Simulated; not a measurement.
System: LiPb, space group R-3m (No. 166).

The given structure:
```xyz
2
Lattice="2.4935 1.4396 2.0627 -2.4935 1.4396 2.0627 0.0000 -2.8792 2.0627" Properties=species:S:1:pos:R:3 pbc="T T T"
Li    0.0000    0.0000    3.0940
Pb    0.0000    0.0000    0.0000
```

How it was computed, with an electronic-structure code: biaxial strain in the xy plane and strain along z of a crystal, fractional coordinates fixed, by plane-wave density functional theory with PAW datasets, free energies less that of the undisturbed cell, pressure positive in compression. Level: r2SCAN, no spin polarisation.

- wave cutoff: 500 eV
- k mesh: 12×12×12
- occupations: Gaussian
- smearing width: 0.15 eV
- k shift: (0, 0, 0) (mesh steps)
- start: as given

Predict the map of the energy change and pressure over strain zz and strain xx = yy. The grid: strain zz −0.05, −0.025, 0, 0.025, 0.05 ; strain xx = yy −0.05, −0.025, 0, 0.025, 0.05.

At the origin the energy is lower than all eight neighbouring grid points, so a minimum lies at or close to the given structure. The energy change is least, 0.00 meV/atom, at strain zz of 0 and strain xx = yy of 0, and largest, 67.93 meV/atom, at strain zz of −0.05 and strain xx = yy of −0.05. Near the origin the softest direction lies along strain zz, turned by about 20° so that strain xx = yy takes the opposite sign; the curvature across the valley is 4.7 times that along it. The pressure is least, −3.71 GPa, at strain zz of 0.05 and strain xx = yy of 0.05, and largest, 7.74 GPa, at strain zz of −0.05 and strain xx = yy of −0.05.

Energy change (meV/atom); rows strain xx = yy, columns strain zz:
```
        -0.05  -0.025      0  0.025   0.05
 -0.05  67.93   49.14  36.51  29.25  26.39
-0.025  29.18   16.18   9.62   7.94  10.44
     0  10.15    1.95   0.00   3.05   9.92
 0.025   6.98    3.19   5.04  11.72  22.23
  0.05  16.92   16.76  22.05  31.77  45.14
```

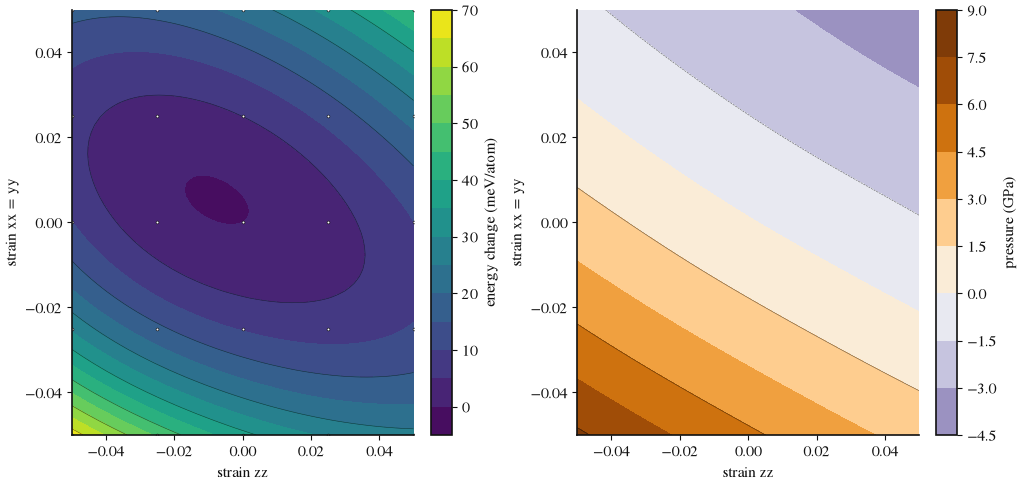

Caveats: reference crystal is not relaxed.

Run times: 25 of the runs behind this (r2SCAN single point; inputs of 2 atoms) took 15 to 27 s of wall time each (median 19 s), on one thread of Arm Neoverse V1. Launch command: `dft run input.yaml --threads 1 --pin off --max-ram 2560MiB --backend cpu --events-out ev --progress --plain --runs-dir out`. The hosts were shared, so the times are rough. The program was a development build.
